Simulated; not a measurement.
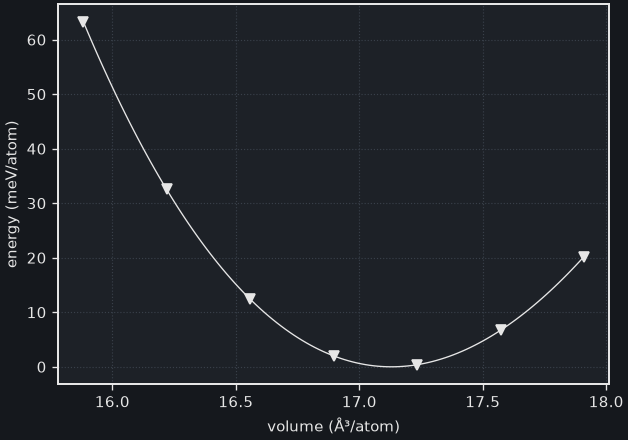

The figure shows the energy against volume for HfRu, space group Pm-3m (No. 221).

The given structure:
```cif
data_structure
_symmetry_space_group_name_H-M 'P 1'
_symmetry_Int_Tables_number 1
_cell_length_a 3.2330
_cell_length_b 3.2330
_cell_length_c 3.2330
_cell_angle_alpha 90.000
_cell_angle_beta 90.000
_cell_angle_gamma 90.000
_cell_volume 33.79
loop_
_atom_site_label
_atom_site_type_symbol
_atom_site_fract_x
_atom_site_fract_y
_atom_site_fract_z
_atom_site_occupancy
Hf1 Hf 0.00000 0.00000 0.00000 1
Ru1 Ru 0.50000 0.50000 0.50000 1
```

Computed with an electronic-structure code: all-electron LAPW DFT, no spin polarisation; energies at scaled volumes of the given cell, shape and fractions fixed, counted from the fit's minimum, third-order Birch-Murnaghan fit. Level: PBE.

```csv
setting,value
k mesh,8×8×8
occupations,Fermi–Dirac
smearing width,0.05 eV
potentials,"all electron LAPW, scalar relativistic"
program settings,basis error eV/atom 0.0005
```

This calculation gives: equilibrium volume 17.13 Å³/atom and bulk modulus 197 GPa.

Now Ru is replaced by Os on all its sites, which gives HfOs in the same structure. How do these quantities change?

The equilibrium volume rises from 17.13 to 17.33 Å³/atom (+1.2 %) and the bulk modulus rises from 197 to 222 GPa (+13 %).

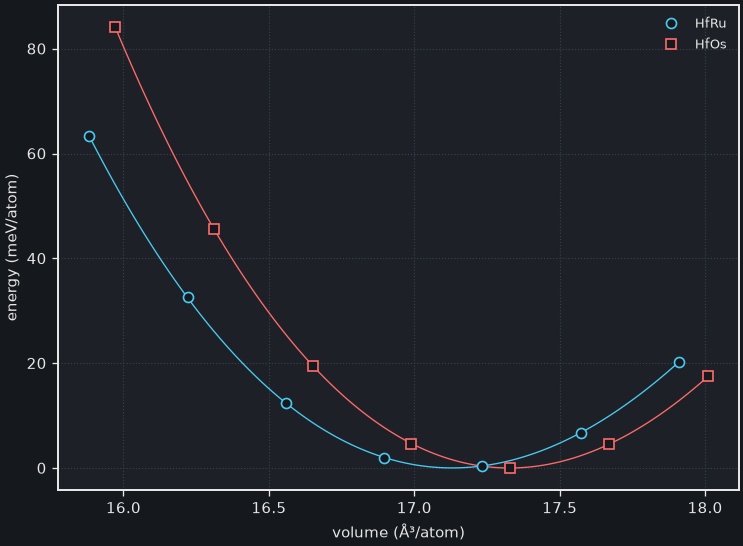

The two results together.

V0 and the bulk modulus come from third-order Birch–Murnaghan fits.

Run times: of two timed runs behind this (PBE equation of state; inputs of 2 atoms), the shorter took 1.7 min of wall time and the longer 4.4 min, on one thread of Arm Neoverse N1 or Intel Xeon Platinum 8488C (Sapphire Rapids). The hosts were shared with other jobs. The program was a development build.
